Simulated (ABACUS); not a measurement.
## Electronic-structure run, with input and output: ZrS$_{3}$ (part 2 of 2)

The same run, continued: ZrS$_{3}$ (P2₁/m, 8 atoms in the cell); Kohn-Sham DFT of a periodic cell, PBEsol, SG15 ONCV 1.2 PBE, no spin polarisation (ABACUS 3.10.1); cutoff 897.98 eV, 4×6×2 k-mesh, fermi-dirac of 0.05 eV. The structure derives from a Materials Project entry.

Geometry of the input (Å; fractional positions):
```
5.1785  0.0000  0.0000
0.0000  3.6516  0.0000
-1.1882  0.0000  9.1208
Zr 0.7152  0.2500  0.3482
Zr 0.2848  0.7500  0.6518
S  0.4766  0.7500  0.1762
S  0.5234  0.2500  0.8238
S  0.7621  0.7500  0.5528
S  0.2379  0.2500  0.4472
S  0.1257  0.2500  0.8241
S  0.8743  0.7500  0.1759
```

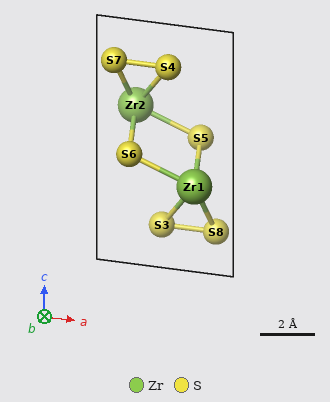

The input geometry (ball-and-stick view of the cell of the calculation, along the b axis; atoms are numbered from 1 in the order of the input). An atom can appear more than once, as a periodic image.

### What the program printed, continued
```
----------------------------------------------------------
     Energy           Rydberg                 eV
----------------------------------------------------------
 E_KohnSham     -312.6734819585      -4254.1409681358
 E_Harris       -312.6221029160      -4253.4419204004
 E_Fermi        0.5535289652         7.5311479347
----------------------------------------------------------

 PW ALGORITHM --------------- ION=   1  ELEC=   6--------------------------------

 Density error is 6.20612592891e-06
                          Error Threshold = 1.14296438437e-07
----------------------------------------------------------
     Energy           Rydberg                 eV
----------------------------------------------------------
 E_KohnSham     -312.6734958120      -4254.1411566221
 E_Harris       -312.6473746617      -4253.7857601404
 E_Fermi        0.5536018983         7.5321402410
----------------------------------------------------------

 PW ALGORITHM --------------- ION=   1  ELEC=   7--------------------------------

 Density error is 1.07475800048e-06
                          Error Threshold = 1.03435432148e-08
----------------------------------------------------------
     Energy           Rydberg                 eV
----------------------------------------------------------
 E_KohnSham     -312.6734973224      -4254.1411771725
 E_Harris       -312.6846649072      -4254.2931199580
 E_Fermi        0.5537633798         7.5343373088
----------------------------------------------------------

 PW ALGORITHM --------------- ION=   1  ELEC=   8--------------------------------

 Density error is 1.71696175003e-08
                          Error Threshold = 1.79126333414e-09
----------------------------------------------------------
     Energy           Rydberg                 eV
----------------------------------------------------------
 E_KohnSham     -312.6734975416      -4254.1411801554
 E_Harris       -312.6717958521      -4254.1180274807
 E_Fermi        0.5537391677         7.5340078861
----------------------------------------------------------

 PW ALGORITHM --------------- ION=   1  ELEC=   9--------------------------------

 Density error is 1.06134730288e-09
                          Error Threshold = 2.86160291672e-11
----------------------------------------------------------
     Energy           Rydberg                 eV
----------------------------------------------------------
 E_KohnSham     -312.6734975525      -4254.1411803027
 E_KS(sigma->0) -312.6734974311      -4254.1411786510
 E_Harris       -312.6732368268      -4254.1376329482
 E_band         -23.7697195804       -323.4036261550
 E_one_elec     -126.1532167172      -1716.4025683829
 E_Hartree      83.9602684774        1142.3380569030
 E_xc           -50.1668176231       -682.5545702016
 E_Ewald        -220.3137314468      -2997.5220953179
 E_entropy(-TS) -0.0000002428        -0.0000033033
 E_descf        0.0000000000         0.0000000000
 E_exx          0.0000000000         0.0000000000
 E_Fermi        0.5537481816         7.5341305268
----------------------------------------------------------

 charge density convergence is achieved
 final etot is -4254.1411803 eV
 EFERMI = 7.5341305268 eV

 STATE ENERGY(eV) AND OCCUPATIONS    NSPIN == 1
 1/6 kpoint (Cartesian) = 0.0000 0.0000 0.0000 (10521 pws)
       1       -41.5422      0.0416667
       2       -41.5391      0.0416667
       3       -19.6834      0.0416667
       4       -19.6409      0.0416667
       5       -19.5265      0.0416667
       6       -19.5156      0.0416667
       7       -19.4488      0.0416667
       8       -19.4200      0.0416667
       9       -7.99273      0.0416667
      10       -7.75896      0.0416667
      11       -5.32489      0.0416667
      12       -4.21197      0.0416667
      13       -2.96824      0.0416667
      14       -2.94442      0.0416667
      15        1.33907      0.0416667
      16        1.61912      0.0416667
      17        2.44541      0.0416667
      18        2.67933      0.0416667
      19        2.74802      0.0416667
      20        3.45655      0.0416667
      21        3.60578      0.0416667
      22        4.68236      0.0416667
      23        5.06753      0.0416667
      24        5.98945      0.0416667
      25        6.52199      0.0416667
      26        6.52241      0.0416667
      27        6.57307      0.0416667
      28        6.65536      0.0416667
      29        6.86491      0.0416666
      30        6.96085      0.0416662
      31        8.10667    4.43365e-07
      32        8.50928    1.41183e-10
      33        10.3317    2.08937e-26
      34        10.4262    3.15955e-27
      35        10.7161    9.57665e-30
      36        10.9690    6.09689e-32
      37        11.1182    3.08070e-33
      38        11.1776    9.39575e-34
      39        11.2210    3.94486e-34
      40        11.8349    1.83561e-39
      41        11.9847    9.17259e-41
      42        12.6192    2.82610e-46

 2/6 kpoint (Cartesian) = 0.048277 0.0000 0.0062893 (10524 pws)
       1       -41.5417      0.0833333
       2       -41.5395      0.0833333
       3       -19.6782      0.0833333
       4       -19.6482      0.0833333
       5       -19.5248      0.0833333
       6       -19.5171      0.0833333
       7       -19.4474      0.0833333
       8       -19.4271      0.0833333
       9       -7.89042      0.0833333
      10       -7.70184      0.0833333
      11       -5.15547      0.0833333
      12       -4.39354      0.0833333
      13       -3.38439      0.0833333
      14       -3.28647      0.0833333
      15        1.96546      0.0833333
      16        2.15734      0.0833333
      17        2.69173      0.0833333
      18        2.94259      0.0833333
      19        3.35477      0.0833333
      20        3.51723      0.0833333
      21        3.63389      0.0833333
      22        4.65775      0.0833333
      23        5.11612      0.0833333
      24        5.47740      0.0833333
      25        5.70418      0.0833333
      26        5.96016      0.0833333
      27        6.62753      0.0833333
      28        6.68679      0.0833333
      29        6.82490      0.0833333
      30        6.98329      0.0833320
      31        8.30965    1.53008e-08
      32        8.52604    2.01914e-10
      33        9.56445    1.93062e-19
      34        9.96482    6.42853e-23
      35        10.2304    3.17272e-25
      36        10.6110    1.56942e-28
      37        10.7367    1.27007e-29
      38        10.8708    8.68867e-31
      39        11.5100    2.43465e-36
      40        11.5381    1.38827e-36
      41        11.9380    4.66780e-40
      42        12.1290    1.02386e-41

 3/6 kpoint (Cartesian) = 0.096553 0.0000 0.012579 (10494 pws)
       1       -41.5406      0.0416667
       2       -41.5406      0.0416667
       3       -19.6644      0.0416667
       4       -19.6641      0.0416667
       5       -19.5209      0.0416667
       6       -19.5208      0.0416667
       7       -19.4402      0.0416667
       8       -19.4399      0.0416667
       9       -7.76576      0.0416667
      10       -7.65305      0.0416667
      11       -4.78384      0.0416667
      12       -4.78147      0.0416667
      13       -3.71277      0.0416667
      14       -3.60701      0.0416667
      15        2.31812      0.0416667
      16        2.69463      0.0416667
      17        3.26773      0.0416667
      18        3.28333      0.0416667
      19        3.58451      0.0416667
      20        3.66020      0.0416667
      21        4.56265      0.0416667
      22        4.57322      0.0416667
      23        4.81376      0.0416667
      24        4.83673      0.0416667
      25        5.36868      0.0416667
      26        5.38972      0.0416667
      27        6.44991      0.0416667
      28        6.78726      0.0416667
      29        6.82852      0.0416666
      30        6.83519      0.0416666
      31        8.40070    1.23831e-09
      32        8.50853    1.43300e-10
      33        8.67837    4.79828e-12
      34        8.83078    2.27626e-13
      35        9.89442    1.31403e-22
      36        9.90521    1.05881e-22
      37        10.7219    8.53762e-30
      38        10.7535    4.53179e-30
      39        11.3999    1.10281e-35
      40        11.4381    5.13274e-36
      41        12.0744    1.52725e-41
      42        12.1609    2.70543e-42

 4/6 kpoint (Cartesian) = 0.0000 0.045642 0.0000 (10534 pws)
       1       -41.5392      0.0833333
       2       -41.5365      0.0833333
       3       -19.6680      0.0833333
       4       -19.6370      0.0833333
       5       -19.5771      0.0833333
       6       -19.5742      0.0833333
       7       -19.4412      0.0833333
       8       -19.4161      0.0833333
       9       -7.88684      0.0833333
      10       -7.70105      0.0833333
      11       -5.24478      0.0833333
      12       -4.21038      0.0833333
      13       -2.91902      0.0833333
      14       -2.89888      0.0833333
      15        1.49130      0.0833333
      16        1.57995      0.0833333
      17        2.64202      0.0833333
      18        2.65524      0.0833333
      19        2.90405      0.0833333
      20        3.25300      0.0833333
      21        3.57271      0.0833333
      22        4.45651      0.0833333
      23        4.58432      0.0833333
      24        5.86792      0.0833333
      25        5.96483      0.0833333
      26        6.00894      0.0833333
      27        6.20480      0.0833333
      28        6.50141      0.0833333
      29        6.55111      0.0833333
      30        6.55818      0.0833333
      31        8.79734    8.88670e-13
      32        9.12740    1.20734e-15
      33        10.4308    5.76434e-27
      34        10.5781    3.02955e-28
      35        10.6864    3.47308e-29
      36        10.7524    9.26960e-30
      37        10.9043    4.44306e-31
      38        11.0818    1.27609e-32
      39        11.4338    1.11930e-35
      40        11.7589    1.67841e-38
      41        12.6915    1.33139e-46
      42        12.7988    1.55701e-47

 5/6 kpoint (Cartesian) = 0.048277 0.045642 0.0062893 (10529 pws)
       1       -41.5388       0.166667
       2       -41.5369       0.166667
       3       -19.6634       0.166667
       4       -19.6410       0.166667
       5       -19.5783       0.166667
       6       -19.5756       0.166667
       7       -19.4401       0.166667
       8       -19.4226       0.166667
       9       -7.79354       0.166667
      10       -7.64048       0.166667
      11       -5.07850       0.166667
      12       -4.35720       0.166667
      13       -3.33172       0.166667
      14       -3.24805       0.166667
      15        2.08447       0.166667
      16        2.26280       0.166667
      17        2.78003       0.166667
      18        3.01879       0.166667
      19        3.19381       0.166667
      20        3.33688       0.166667
      21        3.52639       0.166667
      22        4.63339       0.166667
      23        4.68356       0.166667
      24        4.90490       0.166667
      25        5.70218       0.166667
      26        5.86375       0.166667
      27        6.07758       0.166667
      28        6.29838       0.166667
      29        6.54099       0.166667
      30        6.65141       0.166667
      31        8.96755    5.90602e-14
      32        9.07413    7.00714e-15
      33        9.88181    6.76350e-22
      34        10.0712    1.53265e-23
      35        10.1583    2.68155e-24
      36        10.6506    1.41979e-28
      37        10.7984    7.38646e-30
      38        11.0158    9.55290e-32
      39        11.0391    6.00194e-32
      40        11.5917    9.52005e-37
      41        12.0168    1.93096e-40
      42        12.1020    3.51743e-41

 6/6 kpoint (Cartesian) = 0.096553 0.045642 0.012579 (10526 pws)
       1       -41.5378      0.0833333
       2       -41.5378      0.0833333
       3       -19.6521      0.0833333
       4       -19.6519      0.0833333
       5       -19.5781      0.0833333
       6       -19.5781      0.0833333
       7       -19.4341      0.0833333
       8       -19.4339      0.0833333
       9       -7.68378      0.0833333
      10       -7.58295      0.0833333
      11       -4.71592      0.0833333
      12       -4.71263      0.0833333
      13       -3.65833      0.0833333
      14       -3.56412      0.0833333
      15        2.53567      0.0833333
      16        2.81277      0.0833333
      17        3.08110      0.0833333
      18        3.22641      0.0833333
      19        3.51069      0.0833333
      20        3.57231      0.0833333
      21        4.05443      0.0833333
      22        4.10349      0.0833333
      23        4.80684      0.0833333
      24        4.85018      0.0833333
      25        5.37550      0.0833333
      26        5.38386      0.0833333
      27        6.03229      0.0833333
      28        6.22847      0.0833333
      29        6.47180      0.0833333
      30        6.58131      0.0833333
      31        8.61877    3.16074e-11
      32        8.78672    1.09900e-12
      33        9.10200    2.00670e-15
      34        9.16239    5.99658e-16
      35        10.1756    9.48363e-25
      36        10.2302    3.18320e-25
      37        10.6886    3.32138e-29
      38        10.8768    7.70106e-31
      39        11.6001    4.01949e-37
      40        11.6412    1.76695e-37
      41        11.6830    7.65438e-38
      42        11.7981    7.66707e-39

------------------------------------------------------------------------------------------
 TOTAL-FORCE (eV/Angstrom)
------------------------------------------------------------------------------------------
                       Zr1         0.0030611349         0.0000000000         0.0573955713
                       Zr2        -0.0030611349         0.0000000000        -0.0573955713
                        S1        -0.4460546644         0.0000000000         0.1289742938
                        S2         0.4460546644         0.0000000000        -0.1289742938
                        S3         0.0001968624         0.0000000000         0.0373242163
                        S4        -0.0001968624         0.0000000000        -0.0373242163
                        S5        -0.4447526901         0.0000000000        -0.1407666910
                        S6         0.4447526901         0.0000000000         0.1407666910
------------------------------------------------------------------------------------------

----------------------------------------------------------------
 TOTAL-STRESS (KBAR)
----------------------------------------------------------------
        -6.8146328924         0.0000000000         0.2585076863
         0.0000000000       -25.1803572601         0.0000000000
         0.2585076863         0.0000000000       -18.4292718278
----------------------------------------------------------------
 TOTAL-PRESSURE: -16.808087 KBAR

 --------------------------------------------
 !FINAL_ETOT_IS -4254.1411803026612688 eV
 --------------------------------------------
```

### Standard output
```
ABACUS v3.10.1

               Atomic-orbital Based Ab-initio Computation at UStc

 dft_functional readin is: pbesol
 dft_functional in pseudopot file is: PBE
 Please make sure this is what you need
 dft_functional readin is: pbesol
 dft_functional in pseudopot file is: PBE
 Please make sure this is what you need

%%%%%%%%%%%%%%%%%%%%%%%%%%%%%%%%%%%%%%%%%%%%%%%%%%%%%%%%%%%%%%%%%%%%%%%%%%%%%%%%%%%%%%%%%%%%%%%%%%%%%%%%%
 Warning: the number of valence electrons in pseudopotential > 4 for Zr: [Kr] 4d2 5s2
 Pseudopotentials with additional electrons can yield (more) accurate outcomes, but may be less efficient.
 If you're confident that your chosen pseudopotential is appropriate, you can safely ignore this warning.
%%%%%%%%%%%%%%%%%%%%%%%%%%%%%%%%%%%%%%%%%%%%%%%%%%%%%%%%%%%%%%%%%%%%%%%%%%%%%%%%%%%%%%%%%%%%%%%%%%%%%%%%%

 UNIFORM GRID DIM        : 54 * 36 * 90
 UNIFORM GRID DIM(BIG)   : 54 * 36 * 90
 ---------------------------------------------------------
 Self-consistent calculations for electrons
 ---------------------------------------------------------
 SPIN    KPOINTS         PROCESSORS  THREADS
 1       24              4           4
 ---------------------------------------------------------
 Use plane wave basis
 ---------------------------------------------------------
 ELEMENT NATOM       XC
 Zr      2
 S       6
 ---------------------------------------------------------
 Initial plane wave basis and FFT box
 ---------------------------------------------------------
 -------------------------------------------
 SELF-CONSISTENT :
 -------------------------------------------
 START CHARGE      : atomic
 ITER       ETOT/eV          EDIFF/eV         DRHO
 DA1     -4.25188036e+03   0.00000000e+00   4.8323e-01
 DA2     -4.25277322e+03  -8.92863223e-01   4.4204e-01
 DA3     -4.25406447e+03  -1.29124856e+00   3.3642e-02
 DA4     -4.25413789e+03  -7.34249226e-02   6.8048e-04
 DA5     -4.25414097e+03  -3.07506753e-03   6.8578e-05
 DA6     -4.25414116e+03  -1.88486372e-04   6.2061e-06
 DA7     -4.25414118e+03  -2.05504099e-05   1.0748e-06
 DA8     -4.25414118e+03  -2.98285146e-06   1.7170e-08
 DA9     -4.25414118e+03  -1.47269760e-07   1.0613e-09
----------------------------------------------------------------
 TOTAL-STRESS (KBAR)
----------------------------------------------------------------
        -6.8146328924         0.0000000000         0.2585076863
         0.0000000000       -25.1803572601         0.0000000000
         0.2585076863         0.0000000000       -18.4292718278
----------------------------------------------------------------
 TOTAL-PRESSURE: -16.808087 KBAR
```

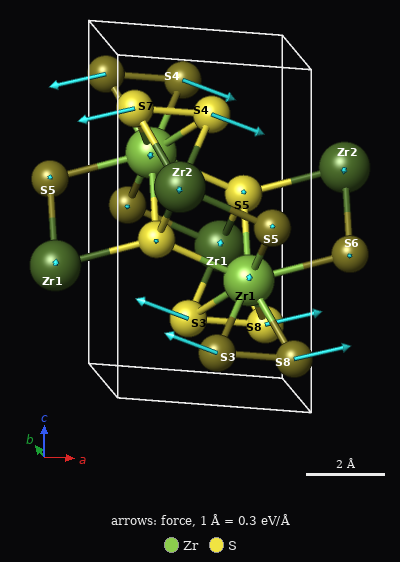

Forces on the atoms as teal arrows (ball-and-stick view of the cell of the calculation, seen slightly off an axis; neighbours outside the cell are drawn fainter; atoms are numbered from 1 in the order of the input). The largest act on S7, S8 (0.47 eV/Å); S3, S4 (0.46 eV/Å). The geometry is not a stationary point of this energy.
